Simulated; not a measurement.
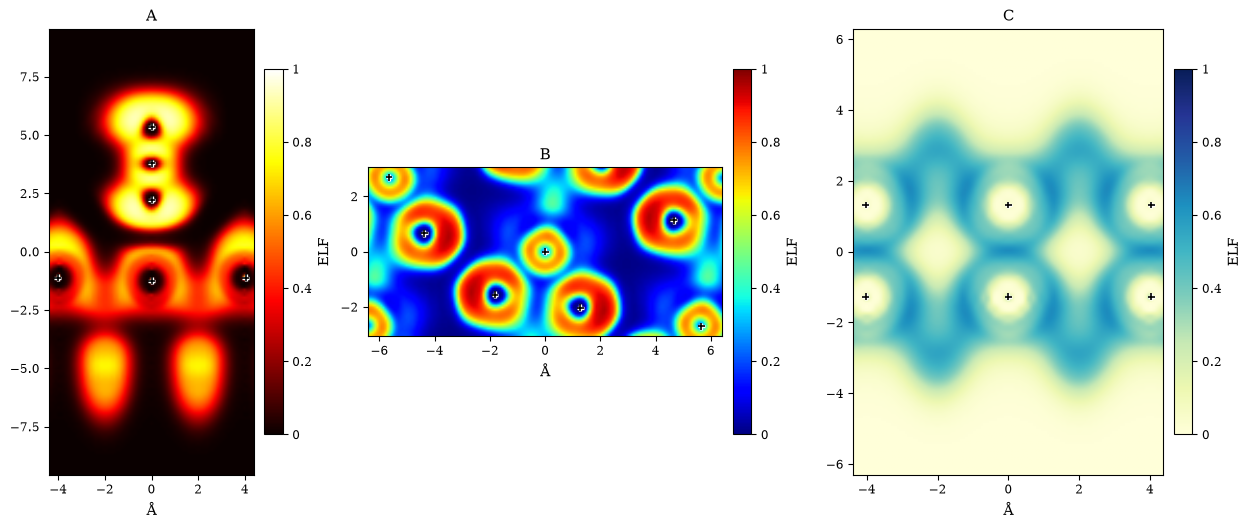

The ELF of 3 systems, each on a plane through atoms (crosses mark nuclei in the plane).

The calculation used DFT PBE+D3(BJ), scalar-relativistic, plane waves, PAW.

System 1: Ge16CS2 (slab), the (11̄0) plane of the calculation cell, a cut from vacuum to vacuum. 

```cif
data_structure
_symmetry_space_group_name_H-M 'P 1'
_symmetry_Int_Tables_number 1
_cell_length_a 8.0601
_cell_length_b 8.0601
_cell_length_c 25.3360
_cell_angle_alpha 90.000
_cell_angle_beta 90.000
_cell_angle_gamma 120.000
_cell_volume 1425.46
loop_
_atom_site_label
_atom_site_type_symbol
_atom_site_fract_x
_atom_site_fract_y
_atom_site_fract_z
_atom_site_occupancy
Ge1 Ge 0.66667 0.33333 0.31576 1
Ge2 Ge 0.66667 0.83333 0.31576 1
Ge3 Ge 0.16667 0.33333 0.31576 1
Ge4 Ge 0.16667 0.83333 0.31576 1
Ge5 Ge 0.50000 0.50000 0.34823 1
Ge6 Ge 0.50000 0.00000 0.34823 1
Ge7 Ge 0.00000 0.50000 0.34823 1
Ge8 Ge 0.00000 0.00000 0.34823 1
Ge9 Ge 0.00165 0.49835 0.45079 1
Ge10 Ge 0.00165 0.00330 0.45079 1
Ge11 Ge 0.49670 0.49835 0.45079 1
Ge12 Ge 0.50000 0.00000 0.45073 1
Ge13 Ge 0.83333 0.66667 0.47792 1
Ge14 Ge 0.83213 0.16606 0.48272 1
Ge15 Ge 0.33394 0.66787 0.48272 1
Ge16 Ge 0.33394 0.16606 0.48272 1
S1 S 0.83333 0.66667 0.73843 1
C1 C 0.83333 0.66667 0.67682 1
S2 S 0.83333 0.66667 0.61510 1
```

System 2: MoS2, the (11̄0) plane of the calculation cell. Space group R3m; computed without spin polarisation.

```cif
data_structure
_symmetry_space_group_name_H-M 'P 1'
_symmetry_Int_Tables_number 1
_cell_length_a 3.1529
_cell_length_b 3.1529
_cell_length_c 12.1304
_cell_angle_alpha 82.533
_cell_angle_beta 82.533
_cell_angle_gamma 60.000
_cell_volume 103.25
loop_
_atom_site_label
_atom_site_type_symbol
_atom_site_fract_x
_atom_site_fract_y
_atom_site_fract_z
_atom_site_occupancy
Mo1 Mo 0.99999 0.99999 0.00003 1
Mo2 Mo 0.49999 0.49999 0.50003 1
S1 S 0.62322 0.62322 0.13034 1
S2 S 0.12322 0.12322 0.63034 1
S3 S 0.71014 0.71014 0.86959 1
S4 S 0.21014 0.21014 0.36959 1
```

System 3: Ge (slab), the (010) plane of the calculation cell, a cut from vacuum to vacuum. 

```
CELL_PARAMETERS angstrom
8.06015 0.00000 0.00000
-4.03007 6.98029 0.00000
0.00000 0.00000 20.11318
ATOMIC_POSITIONS crystal
Ge 0.66667 0.33333 0.39775
Ge 0.66667 0.83333 0.39775
Ge 0.16667 0.33333 0.39775
Ge 0.16667 0.83333 0.39775
Ge 0.50000 0.50000 0.43865
Ge 0.50000 0.00000 0.43865
Ge 0.00000 0.50000 0.43865
Ge 0.00000 0.00000 0.43865
Ge 0.00000 0.50000 0.56752
Ge 0.00000 0.00000 0.56752
Ge 0.50000 0.50000 0.56752
Ge 0.50000 0.00000 0.56752
Ge 0.83333 0.66667 0.60625
Ge 0.83333 0.16667 0.60625
Ge 0.33333 0.66667 0.60625
Ge 0.33333 0.16667 0.60625
```

Match each panel to its system.

Panel A is system 1, Ge16CS2: the plane holds Ge, S and C. C–S (1.56 Å): the ELF peaks at about 0.90 between the atoms. Panel B is system 2, MoS2: the plane holds Mo and S. Mo–S (2.40 Å): the ELF peaks at about 0.85 in the valence shell of S, 0.8 Å from its nucleus, and is about 0.45 at the midpoint. Panel C is system 3, Ge: the plane holds Ge. Ge–Ge (2.59 Å): the ELF peaks at about 0.65 between the atoms.

Wall time of the runs: PBE+D3(BJ) single point (6 atoms), 30 s on 2 threads; PBE+D3(BJ) relaxation (2 runs, 16 to 19 atoms), 39 to 54 s each on 4 threads. They ran on Intel Xeon 6975P-C (Granite Rapids) or Intel Xeon Platinum 8259CL (Skylake/Cascade Lake). Launch command of the longest: `dft run input.yaml --threads 4 --pin off --max-ram 10240MiB --backend cpu --events-out ev --progress --plain --runs-dir out`. This isn't a like-for-like benchmark. The hosts were shared, and the program was a development build.
